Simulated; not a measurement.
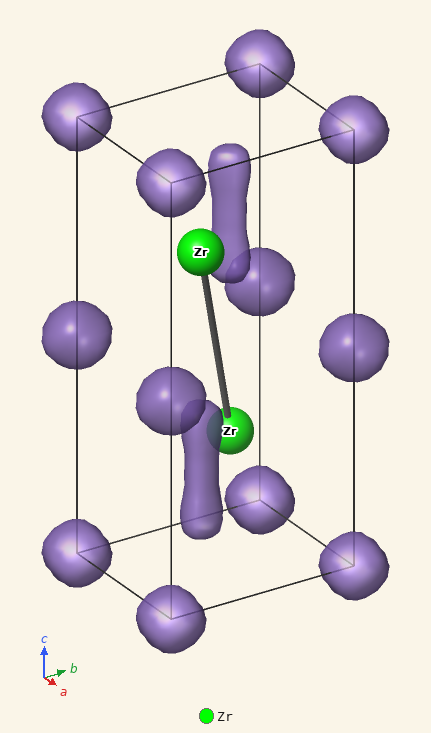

Zr. Isosurface of the ELF at 0.65 (purple), seen slightly off an axis. Core shells and regions of very low density are left out. Sticks mark near contacts.

Space group P6₃/mmc; a cell that goes back to a database of computed crystals (as listed there, or changed since), not necessarily the ambient phase.

All numbers below come from DFT PBE, scalar-relativistic, plane waves, PAW.

### Describe the localisation domains.

At this value the surface marks out four pockets between the atoms, centred on no nucleus (multi-centre or interstitial), counted in one cell of 2 atoms. Any copies at cell faces, edges or corners count once. There are no localised bonds or lone pairs at this value. Along the contacts the grid gives the following. Zr–Zr (3.19 Å): the ELF is about 0.20 at the midpoint; no localised pair shows between them. Zr–Zr (3.23 Å): the ELF is about 0.25 at the midpoint; no localised pair shows between them.

### Metal or insulator at this level of theory?

It is gapless in this calculation (a metal or semimetal).

Time and hardware: the PBE cell relaxation behind this (2 atoms in its input) took 34 s (wall time) on one thread of Intel Xeon Platinum 8259CL (Skylake/Cascade Lake), with a peak memory of 0.46 GiB. The host was shared with other jobs. The program was a development build.
